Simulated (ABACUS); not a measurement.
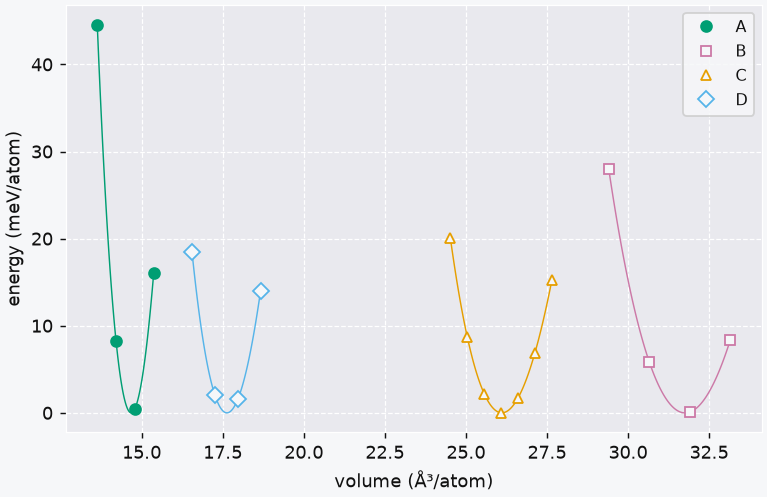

The figure shows the energy against volume, with one curve for each compound, for MgS, PbS, SnTe and YN (all in space group Fm-3m (No. 225)). The labels are replaced by letters.

How it was computed, with ABACUS 3.10.1: DFT in plane waves or numerical atomic orbitals with pseudopotentials, no spin polarisation; energies at scaled volumes of the given cell, shape and fractions fixed, counted from the fit's minimum, third-order Birch-Murnaghan fit. Level: r2SCAN.

occupations Fermi–Dirac; smearing width 0.05 eV; potentials SG15 ONCV 1.2 PBE.

> Which letter stands for which compound?

A: YN; B: SnTe; C: PbS; D: MgS.

Note: coarse k mesh (SnTe); spin-orbit coupling left out, heavy elements (PbS).

Run times: 21 of the runs behind this (r2SCAN equation of state; inputs of 2 atoms) needed 7.8 to 74 s of wall time each (median 19 s), on 4 MPI ranks of various AMD EPYC and Intel Xeon processors. The hosts were shared with other jobs.
